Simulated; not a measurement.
**Run report: C$_{6}$H, geometry relaxation (part 3 of 3)**

Continued. System: C$_{6}$H (slab, 7 atoms in the cell). Method: DFT PBE+D3(BJ), scalar-relativistic, plane waves, PAW, spin-polarised; cutoff 420 eV, 12×12×1 k-mesh, Gaussian smearing of 0.05 eV, collinear spins. The structure derives from an entry of the Crystallography Open Database. The input holds or restrains some coordinates. It belongs to a series of runs on one base structure; here: H put at a bridge C-C site.

Geometry of the input (Å; fractional positions):
```
2.4650  0.0000  0.0000
-1.2325  2.1348  0.0000
0.0000  0.0000  25.6987
C  0.6667  0.3333  0.3308
C  0.3333  0.6667  0.3308
C  0.3333  0.6667  0.4611
C  0.0000  0.0000  0.4611
C  0.0000  0.0000  0.5914
C  0.6667  0.3333  0.5914
H  0.8333  0.6667  0.6225
```

### Output, continued
```
  k-point 42 ↓: bands = ["-14.8234", "-14.7401", "-14.6652", "-10.0820", "-10.0326", "-9.7671", "-8.5073", "-8.4651", "-7.8152", "-5.3862", "-2.5989", "-1.9200", "1.9562", "3.1517", "3.4252", "7.2821", "9.8155", "10.1298", "10.5381", "11.1207"]
--- Relaxed structure (21 steps of the walk, 20 accepted, 0 SCFs on fresh bases) ---
  F+E_penalty+E_count = -1520.54699589 eV   max|allowed force component| = 2.763e-2 eV/Å
  atoms:
    - { symbol: C, position: [0.6666666666500001, 0.33333333330000003, 0.3307558715999999] }
    - { symbol: C, position: [0.3333333333499999, 0.6666666667, 0.33081852089999997] }
    - { symbol: C, position: [0.3372944616938904, 0.6745889233877809, 0.4627122036088434] }
    - { symbol: C, position: [0.003989083636146479, 0.00797816727229288, 0.4627323539193541] }
    - { symbol: C, position: [0.0017389849896585299, 0.003477969979316981, 0.6003921140918782] }
    - { symbol: C, position: [0.6684419128387411, 0.3368838256774823, 0.5874589025457183] }
    - { symbol: H, position: [1.001721166406684, 1.0034423328133684, 0.645570409942628] }
--- Löwdin populations: 7 sites ---
  site symbol       q [e]    m [muB]
     0      C      3.9616     0.0001
     1      C      3.9597    -0.0000
     2      C      3.9622    -0.0030
     3      C      3.9618     0.0164
     4      C      4.1136    -0.0813
     5      C      3.9323     0.8259
     6      H      0.8757     0.2287
  spilling = 0.009323 (of n_electrons = 25.000000)
```

### File populations.tsv
```
# site	symbol	l	j	q_up	q_dn
# orbitals = lowdin
# n_electrons = 25.000000
# spilling = 0.009323
0	C	0_2S	-	0.454012	0.454007
0	C	1_2P	-	1.526839	1.526790
1	C	0_2S	-	0.454205	0.454204
1	C	1_2P	-	1.525646	1.525659
2	C	0_2S	-	0.453942	0.454164
2	C	1_2P	-	1.525699	1.528430
3	C	0_2S	-	0.454434	0.453593
3	C	1_2P	-	1.534665	1.519060
4	C	0_2S	-	0.460053	0.471479
4	C	1_2P	-	1.556082	1.625975
5	C	0_2S	-	0.517748	0.444822
5	C	1_2P	-	1.861354	1.108357
6	H	0_1S	-	0.552191	0.323504
```

### Trajectory as extended XYZ (Å, eV, eV/Å), 21 frames, from step=1 to step=21
```
7
Lattice="2.4650 0.0000 0.0000 -1.2325 2.1348 0.0000 0.0000 0.0000 25.6987" Properties=species:S:1:pos:R:3:forces:R:3 step=1 energy=-1518.83587
C     1.2325    0.7116    8.5000    0.0000   0.0001   0.0150
C     0.0000    1.4232    8.5016    0.0000  -0.0002  -0.0195
C     0.0000    1.4232   11.8486    0.0000   0.0001   0.0302
C     0.0000    0.0000   11.8502    0.0000  -0.0053  -0.0058
C     0.0000    0.0000   15.1971    0.0000   4.7720  -3.8910
C     1.2325    0.7116   15.1987    0.0000  -4.7962  -3.9960
H     1.2325    1.4232   15.9987    0.0000   0.0293   7.8669
7
Lattice="2.4650 0.0000 0.0000 -1.2325 2.1348 0.0000 0.0000 0.0000 25.6987" Properties=species:S:1:pos:R:3:forces:R:3 step=2 energy=-1519.50542
C     1.2325    0.7116    8.5000    0.0000  -0.0060   0.0343
C     0.0000    1.4232    8.5016    0.0000   0.0054  -0.0058
C     0.0000    1.3973   11.9712    0.0000  -0.0014  -0.0479
C     0.0000   -0.0259   11.9714    0.0000  -0.0101  -0.0609
C     0.0000    0.0283   15.0964    0.0000   1.8050  -1.9210
C     1.2325    0.7180   15.0969    0.0000  -1.8252  -2.0678
H     1.2325    1.4405   16.0009    0.0000   0.0323   4.0671
7
Lattice="2.4650 0.0000 0.0000 -1.2325 2.1348 0.0000 0.0000 0.0000 25.6987" Properties=species:S:1:pos:R:3:forces:R:3 step=3 energy=-1519.81087
C     1.2325    0.7116    8.5000    0.0000  -0.0154   0.0127
C     0.0000    1.4232    8.5016    0.0000   0.0128  -0.0215
C     0.0000    1.3483   11.8376    0.0000  -0.0098   0.0184
C     0.0000   -0.0751   11.8384    0.0000   0.0027   0.0039
C     0.0000    0.0518   15.1691    0.0000   1.8775  -0.7538
C     1.2325    0.7614   15.1662    0.0000  -1.9019  -0.7952
H     1.2325    1.4726   16.1983    0.0000   0.0339   1.5351
7
Lattice="2.4650 0.0000 0.0000 -1.2325 2.1348 0.0000 0.0000 0.0000 25.6987" Properties=species:S:1:pos:R:3:forces:R:3 step=4 energy=-1519.91626
C     1.2325    0.7116    8.5000    0.0000  -0.0167   0.0098
C     0.0000    1.4232    8.5016    0.0000   0.0136  -0.0230
C     0.0000    1.3260   11.8309    0.0000  -0.0063  -0.0567
C     0.0000   -0.0973   11.8272    0.0000   0.0004   0.0788
C     0.0000    0.0811   15.1699    0.0000  -0.1035  -0.0422
C     1.2325    0.7697   15.1646    0.0000   0.0620  -0.1410
H     1.2325    1.4981   16.3151    0.0000   0.0506   0.1733
7
Lattice="2.4650 0.0000 0.0000 -1.2325 2.1348 0.0000 0.0000 0.0000 25.6987" Properties=species:S:1:pos:R:3:forces:R:3 step=5 energy=-1519.91931
C     1.2325    0.7116    8.5000    0.0000  -0.0168   0.0092
C     0.0000    1.4232    8.5016    0.0000   0.0132  -0.0215
C     0.0000    1.2914   11.8264    0.0000  -0.0050   0.1511
C     0.0000   -0.1318   11.8352    0.0000  -0.0003  -0.1295
C     0.0000    0.1041   15.1682    0.0000  -0.0059   0.1449
C     1.2325    0.7953   15.1569    0.0000  -0.0846  -0.1142
H     1.2325    1.5363   16.3344    0.0000   0.0995  -0.0400
7
Lattice="2.4650 0.0000 0.0000 -1.2325 2.1348 0.0000 0.0000 0.0000 25.6987" Properties=species:S:1:pos:R:3:forces:R:3 step=6 energy=-1519.95413
C     1.2325    0.7116    8.5000    0.0000  -0.0244   0.0226
C     0.0000    1.4232    8.5016    0.0000   0.0206  -0.0132
C     0.0000    1.1715   11.8983    0.0000   0.0002   0.0822
C     0.0000   -0.2515   11.9034    0.0000   0.0001  -0.0981
C     0.0000    0.1903   15.1819    0.0000  -0.2320   0.5771
C     1.2325    0.8823   15.1343    0.0000  -0.1506  -0.5868
H     1.2325    1.7076   16.3494    0.0000   0.3862   0.0161
7
Lattice="2.4650 0.0000 0.0000 -1.2325 2.1348 0.0000 0.0000 0.0000 25.6987" Properties=species:S:1:pos:R:3:forces:R:3 step=7 energy=-1520.05521
C     1.2325    0.7116    8.5000    0.0000  -0.0015   0.0144
C     0.0000    1.4232    8.5016    0.0000  -0.0022  -0.0203
C     0.0000    1.0661   11.8379    0.0000   0.0201   0.5714
C     0.0000   -0.3568   11.8720    0.0000  -0.0139  -0.5481
C     0.0000    0.2424   15.2153    0.0000  -0.4847   1.0907
C     1.2325    0.9396   15.1154    0.0000  -0.1880  -0.8979
H     1.2325    1.8911   16.4289    0.0000   0.6702  -0.2102
7
Lattice="2.4650 0.0000 0.0000 -1.2325 2.1348 0.0000 0.0000 0.0000 25.6987" Properties=species:S:1:pos:R:3:forces:R:3 step=8 energy=-1520.15549
C     1.2325    0.7116    8.5000    0.0000   0.0223   0.0185
C     0.0000    1.4232    8.5016    0.0000  -0.0255  -0.0204
C     0.0000    0.9551   11.8461    0.0000   0.0419   0.7725
C     0.0000   -0.4678   11.8936    0.0000  -0.0337  -0.7563
C     0.0000    0.2917   15.2206    0.0000  -0.5767   1.3921
C     1.2325    0.9947   15.0714    0.0000  -0.0610  -0.7195
H     1.2325    2.0772   16.4834    0.0000   0.6328  -0.6869
7
Lattice="2.4650 0.0000 0.0000 -1.2325 2.1348 0.0000 0.0000 0.0000 25.6987" Properties=species:S:1:pos:R:3:forces:R:3 step=9 energy=-1520.32449
C     1.2325    0.7116    8.5000    0.0000   0.0266   0.0220
C     0.0000    1.4232    8.5016    0.0000  -0.0302  -0.0206
C     0.0000    0.8627   11.8757    0.0000   0.0338   0.4121
C     0.0000   -0.5605   11.9028    0.0000  -0.0277  -0.3907
C     0.0000    0.3112   15.2529    0.0000  -0.1224   0.9986
C     1.2325    1.0240   15.0432    0.0000  -0.3031  -0.5895
H     1.2325    2.2716   16.4753    0.0000   0.4230  -0.4323
7
Lattice="2.4650 0.0000 0.0000 -1.2325 2.1348 0.0000 0.0000 0.0000 25.6987" Properties=species:S:1:pos:R:3:forces:R:3 step=10 energy=-1520.51994
C     1.2325    0.7116    8.5000    0.0000   0.0028   0.0304
C     0.0000    1.4232    8.5016    0.0000  -0.0050  -0.0167
C     0.0000    0.8117   11.9176    0.0000  -0.0445   0.0471
C     0.0000   -0.6123   11.9261    0.0000   0.0498  -0.1311
C     0.0000    0.2836   15.2813    0.0000   0.3288   0.5899
C     1.2325    1.0000   14.9832    0.0000  -0.1325  -0.5643
H     1.2325    2.4649   16.4501    0.0000  -0.1994   0.0464
7
Lattice="2.4650 0.0000 0.0000 -1.2325 2.1348 0.0000 0.0000 0.0000 25.6987" Properties=species:S:1:pos:R:3:forces:R:3 step=11 energy=-1520.51815 accepted=F
C     1.2325    0.7116    8.5000    0.0000   0.0126  -0.0140
C     0.0000    1.4232    8.5016    0.0000  -0.0153  -0.0605
C     0.0000    0.8007   11.7321    0.0000   0.0044   0.0291
C     0.0000   -0.6229   11.7320    0.0000   0.0022   0.0717
C     0.0000    0.2878   15.4121    0.0000   0.4346  -0.2450
C     1.2325    1.0045   15.0665    0.0000  -0.0913   0.2861
H     1.2325    2.5046   16.5710    0.0000  -0.3473  -0.0673
7
Lattice="2.4650 0.0000 0.0000 -1.2325 2.1348 0.0000 0.0000 0.0000 25.6987" Properties=species:S:1:pos:R:3:forces:R:3 step=12 energy=-1520.53992
C     1.2325    0.7116    8.5000    0.0000   0.0080   0.0149
C     0.0000    1.4232    8.5016    0.0000  -0.0102  -0.0317
C     0.0000    0.8268   11.8409    0.0000   0.0038  -0.0485
C     0.0000   -0.5965   11.8394    0.0000   0.0032   0.0575
C     0.0000    0.2934   15.3751    0.0000   0.1105   0.1209
C     1.2325    1.0070   15.0526    0.0000  -0.0761  -0.1606
H     1.2325    2.4369   16.5366    0.0000  -0.0391   0.0477
7
Lattice="2.4650 0.0000 0.0000 -1.2325 2.1348 0.0000 0.0000 0.0000 25.6987" Properties=species:S:1:pos:R:3:forces:R:3 step=13 energy=-1520.54094
C     1.2325    0.7116    8.5000    0.0000   0.0101   0.0204
C     0.0000    1.4232    8.5016    0.0000  -0.0124  -0.0253
C     0.0000    0.8486   11.8729    0.0000   0.0131  -0.0256
C     0.0000   -0.5747   11.8733    0.0000  -0.0056   0.0198
C     0.0000    0.2886   15.4058    0.0000   0.0446  -0.0253
C     1.2325    1.0011   15.0704    0.0000  -0.0324   0.1198
H     1.2325    2.4265   16.5702    0.0000  -0.0174  -0.0838
7
Lattice="2.4650 0.0000 0.0000 -1.2325 2.1348 0.0000 0.0000 0.0000 25.6987" Properties=species:S:1:pos:R:3:forces:R:3 step=14 energy=-1520.54171
C     1.2325    0.7116    8.5000    0.0000   0.0093   0.0194
C     0.0000    1.4232    8.5016    0.0000  -0.0118  -0.0250
C     0.0000    0.8765   11.8690    0.0000   0.0096   0.0169
C     0.0000   -0.5468   11.8714    0.0000  -0.0026  -0.0136
C     0.0000    0.2773   15.4266    0.0000  -0.0165  -0.0672
C     1.2325    0.9889   15.0937    0.0000   0.0000   0.0303
H     1.2325    2.4081   16.5855    0.0000   0.0118   0.0394
7
Lattice="2.4650 0.0000 0.0000 -1.2325 2.1348 0.0000 0.0000 0.0000 25.6987" Properties=species:S:1:pos:R:3:forces:R:3 step=15 energy=-1520.54229
C     1.2325    0.7116    8.5000    0.0000   0.0085   0.0192
C     0.0000    1.4232    8.5016    0.0000  -0.0113  -0.0234
C     0.0000    0.9170   11.8721    0.0000   0.0061   0.0075
C     0.0000   -0.5065   11.8737    0.0000   0.0027  -0.0047
C     0.0000    0.2578   15.4309    0.0000  -0.0012   0.0027
C     1.2325    0.9695   15.1000    0.0000  -0.0020   0.0045
H     1.2325    2.3920   16.5928    0.0000  -0.0029  -0.0060
7
Lattice="2.4650 0.0000 0.0000 -1.2325 2.1348 0.0000 0.0000 0.0000 25.6987" Properties=species:S:1:pos:R:3:forces:R:3 step=16 energy=-1520.54229
C     1.2325    0.7116    8.5000    0.0000   0.0084   0.0192
C     0.0000    1.4232    8.5016    0.0000  -0.0112  -0.0234
C     0.0000    0.9170   11.8721    0.0000   0.0061   0.0075
C     0.0000   -0.5065   11.8737    0.0000   0.0027  -0.0047
C     0.0000    0.2578   15.4309    0.0000  -0.0012   0.0027
C     1.2325    0.9695   15.1000    0.0000  -0.0020   0.0045
H     1.2325    2.3920   16.5928    0.0000  -0.0029  -0.0060
7
Lattice="2.4650 0.0000 0.0000 -1.2325 2.1348 0.0000 0.0000 0.0000 25.6987" Properties=species:S:1:pos:R:3:forces:R:3 step=17 energy=-1520.54431
C     1.2325    0.7116    8.5000    0.0000   0.0055   0.0198
C     0.0000    1.4232    8.5016    0.0000  -0.0075  -0.0158
C     0.0000    1.1139   11.8899    0.0000  -0.0088  -0.0107
C     0.0000   -0.3098   11.8896    0.0000   0.0176   0.0145
C     0.0000    0.1666   15.4644    0.0000   0.0002   0.1325
C     1.2325    0.8781   15.1379    0.0000   0.0154  -0.0644
H     1.2325    2.3057   16.6315    0.0000  -0.0224  -0.0758
7
Lattice="2.4650 0.0000 0.0000 -1.2325 2.1348 0.0000 0.0000 0.0000 25.6987" Properties=species:S:1:pos:R:3:forces:R:3 step=18 energy=-1520.54569
C     1.2325    0.7116    8.5000    0.0000   0.0027   0.0225
C     0.0000    1.4232    8.5016    0.0000  -0.0024  -0.0089
C     0.0000    1.3028   11.9107    0.0000  -0.0235  -0.0302
C     0.0000   -0.1210   11.9089    0.0000   0.0255   0.0327
C     0.0000    0.0791   15.4836    0.0000  -0.0074   0.1537
C     1.2325    0.7904   15.1576    0.0000   0.0219  -0.0756
H     1.2325    2.2175   16.6516    0.0000  -0.0170  -0.0880
7
Lattice="2.4650 0.0000 0.0000 -1.2325 2.1348 0.0000 0.0000 0.0000 25.6987" Properties=species:S:1:pos:R:3:forces:R:3 step=19 energy=-1520.54638
C     1.2325    0.7116    8.5000    0.0000   0.0019   0.0229
C     0.0000    1.4232    8.5016    0.0000  -0.0015  -0.0082
C     0.0000    1.3454   11.9235    0.0000  -0.0110  -0.0190
C     0.0000   -0.0781   11.9227    0.0000   0.0133   0.0089
C     0.0000    0.0577   15.4742    0.0000  -0.0142   0.0582
C     1.2325    0.7691   15.1452    0.0000   0.0103  -0.0361
H     1.2325    2.1919   16.6381    0.0000   0.0014  -0.0264
7
Lattice="2.4650 0.0000 0.0000 -1.2325 2.1348 0.0000 0.0000 0.0000 25.6987" Properties=species:S:1:pos:R:3:forces:R:3 step=20 energy=-1520.54677
C     1.2325    0.7116    8.5000    0.0000  -0.0007   0.0184
C     0.0000    1.4232    8.5016    0.0000   0.0006  -0.0107
C     0.0000    1.4436   11.8976    0.0000   0.0052   0.0007
C     0.0000    0.0206   11.8978    0.0000  -0.0054  -0.0018
C     0.0000    0.0071   15.4568    0.0000  -0.0043  -0.0755
C     1.2325    0.7187   15.1225    0.0000  -0.0112   0.0458
H     1.2325    2.1382   16.6166    0.0000   0.0158   0.0231
7
Lattice="2.4650 0.0000 0.0000 -1.2325 2.1348 0.0000 0.0000 0.0000 25.6987" Properties=species:S:1:pos:R:3:forces:R:3 step=21 energy=-1520.54700
C     1.2325    0.7116    8.5000    0.0000  -0.0006   0.0173
C     0.0000    1.4232    8.5016    0.0000   0.0005  -0.0114
C     0.0000    1.4401   11.8911    0.0000   0.0050   0.0046
C     0.0000    0.0170   11.8916    0.0000  -0.0051  -0.0098
C     0.0000    0.0074   15.4293    0.0000   0.0071  -0.0276
C     1.2325    0.7192   15.0969    0.0000  -0.0076   0.0165
H     1.2325    2.1421   16.5903    0.0000   0.0007   0.0105
```

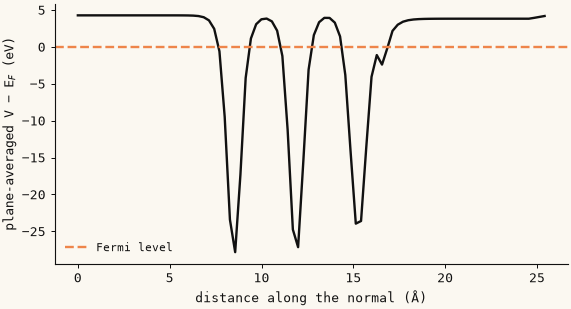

**Figure 1.** Plane average of the electrostatic potential energy of an electron across the cell, from the Fermi level. The vacuum level lies 3.82 eV above the Fermi level on the upper side and 4.28 eV on the lower.

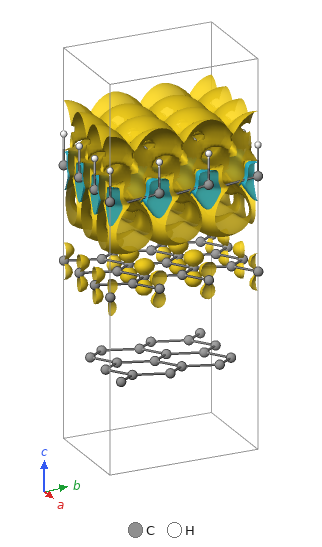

**Figure 2.** Isosurfaces of the spin density at +0.01 (yellow) and −0.01 e/Å³ (cyan), seen slightly off an axis. Sticks mark near contacts. The largest spin moments sit on C: +0.3 μB in one cell of 7 atoms: a single local moment. The cell of the calculation (7 atoms) carries 1.0 μB net. The fields are those of the smooth PAW valence density.

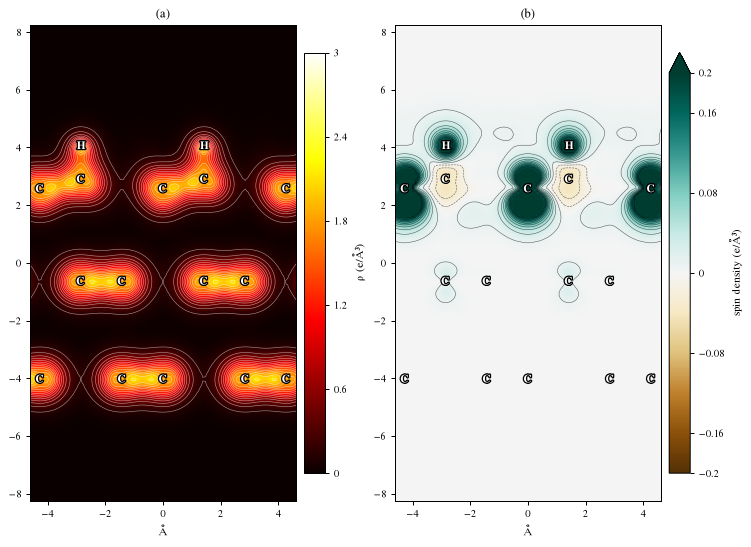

**Figure 3.** (a) valence pseudo-density; (b) magnetisation density (up minus down) on the (110) plane of the calculation cell, a cut from vacuum to vacuum. C–H (1.16 Å): the density is about 1.6 e/Å³ at the midpoint. C–C (1.42 Å): ρ at the midpoint is about 2 e/Å³. The density dies away to nearly zero in the vacuum. The largest spin moments sit on C: +0.3 μB in one cell of 7 atoms: a single local moment. The cell of the calculation (7 atoms) carries 1.0 μB net.

### Results in brief

| quantity | value |
| --- | --- |
| outcome | converged under the restraints of the input |
| electrons treated | 25 |
| free energy | −1520.5470 eV |
| work function, top face | 3.82 eV |
| work function, bottom face | 4.28 eV |
| Fermi energy | 0.448 eV |
| gap on the k-point mesh | none (metallic) |
| net moment of the cell | 1.00 μB |
| integrated absolute moment | 1.06 μB |
| final volume | 135.24 Å³ |
| work function (upper face) | 3.82 eV |
| largest force (length of the vector) at the end, held atoms and coordinates included | 0.029 eV/Å |
| wall time | 32 min |
| peak memory | 0.75 GiB |

### Remarks

The electronic state found may not be the lowest one. Notes on the run: starting moments were lost or changed; the exchange-correlation potential is rough where the density is thin.

Hardware: one thread of Arm Neoverse N1. The host was shared, and the program was a development build.
